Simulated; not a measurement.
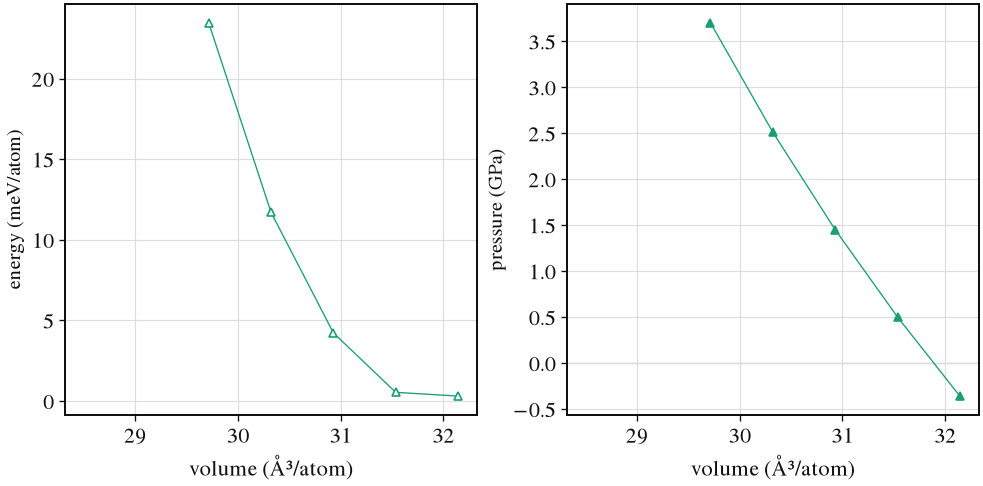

The plot gives the computed energy and pressure against volume for Pb, space group Fm-3m (No. 225).

Starting cell:
```yaml
crystal:
  lattice:
    - [0.00000, 2.47502, 2.47502]
    - [2.47502, 0.00000, 2.47502]
    - [2.47502, 2.47502, 0.00000]
  atoms:
    - { symbol: Pb, position: [0.00000, 0.00000, 0.00000] }
```

Calculation: plane-wave DFT, no spin polarisation; energies at scaled volumes of the given cell, shape and fractions fixed, counted from the fit's minimum, third-order Birch-Murnaghan fit. Level: BHLYP.

- k mesh: 5×5×5
- occupations: Fermi–Dirac
- smearing width: 0.05 eV
- potentials: built-in PAW
- wave cutoff: 420 eV
- density cutoff: 1680 eV

The points at volume 28.50 Å³/atom and 29.11 Å³/atom are left out of the plot. What values does the calculation give there?

| volume (Å³/atom) | energy (meV/atom) | pressure (GPa) |
| --- | --- | --- |
| 28.50 | 61.71 | 6.51 |
| 29.11 | 39.94 | 5.02 |

Caveats: coarse k mesh; the functional was run on potentials made for another functional; spin-orbit coupling left out, heavy elements.

Timing: the BHLYP equation of state behind this took 61 s on 2 threads of Arm Neoverse V1. The host was shared with other jobs. The program was a development build.
